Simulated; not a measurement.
System: Si₂W, space group I4/mmm (No. 139).

Starting cell:
```yaml
crystal:
  lattice:
    - [3.20250, -3.20250, 0.00000]
    - [-3.20250, -3.20250, 0.00000]
    - [0.00000, 0.00000, -7.81573]
  atoms:
    - { symbol: Si, position: [0.00000, 0.50000, 0.16550] }
    - { symbol: Si, position: [0.50000, 0.50000, 0.66550] }
    - { symbol: Si, position: [0.50000, 0.00000, 0.16550] }
    - { symbol: Si, position: [0.00000, 0.00000, 0.66550] }
    - { symbol: Si, position: [0.00000, 0.50000, 0.83450] }
    - { symbol: Si, position: [0.50000, 0.50000, 0.33450] }
    - { symbol: Si, position: [0.50000, 0.00000, 0.83450] }
    - { symbol: Si, position: [0.00000, 0.00000, 0.33450] }
    - { symbol: W, position: [0.00000, 0.00000, 0.00000] }
    - { symbol: W, position: [0.50000, 0.00000, 0.50000] }
    - { symbol: W, position: [0.50000, 0.50000, 0.00000] }
    - { symbol: W, position: [0.00000, 0.50000, 0.50000] }
```

Computed with an electronic-structure code: one atom of a crystal moved along a line, all else fixed, by plane-wave density functional theory with PAW datasets, free energies less that of the undisturbed cell; scalar-relativistic. Level: PBEsol, no spin polarisation.

```tsv
setting	value
wave cutoff	420 eV
k mesh	10×10×6
occupations	Gaussian
smearing width	0.15 eV
k shift	(0, 0, 0) (mesh steps)
start	relaxed
moved atom	9
direction	(0, 0, 1) (Cartesian unit vector)
```

Describe the result: the energy change against displacement. The displacement takes the values −0.10, −0.06, 0.00, 0.04, 0.08 Å.

The energy rises on both sides of the starting structure, which is therefore the lowest of these points. The energy change is 0.0995 eV/cell at displacement −0.10 Å and 0.0636 eV/cell at 0.08 Å; the lowest computed point is at displacement 0.00 Å (0.0000 eV/cell).

| displacement (Å) | energy change (eV/cell) |
| --- | --- |
| −0.10 | 0.0995 |
| −0.06 | 0.0357 |
| 0.00 | 0.0000 |
| 0.04 | 0.0159 |
| 0.08 | 0.0636 |

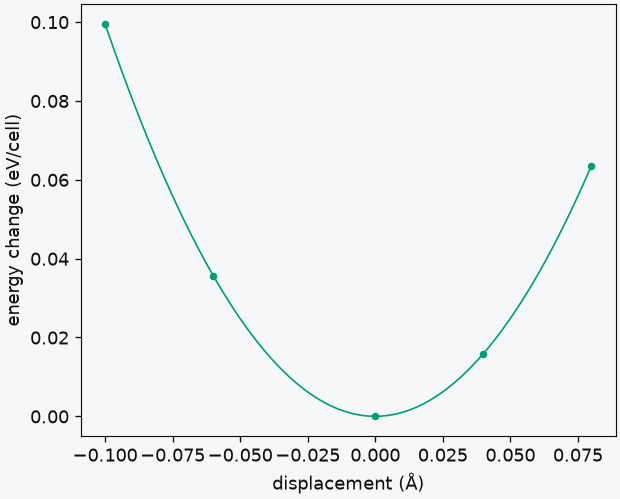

Time and hardware: 5 of the runs behind this (PBEsol single point; inputs of 12 atoms) took 13 to 90 s of wall time each (median 76 s), on 1 to 2 threads of AMD EPYC 9R45 (Zen 5) or Arm Neoverse V1. Launch command of the longest: `dft run input.yaml --threads 1 --pin off --max-ram 2560MiB --backend cpu --events-out ev --progress --plain --runs-dir out`. The hosts were shared with other jobs. The program was a development build.
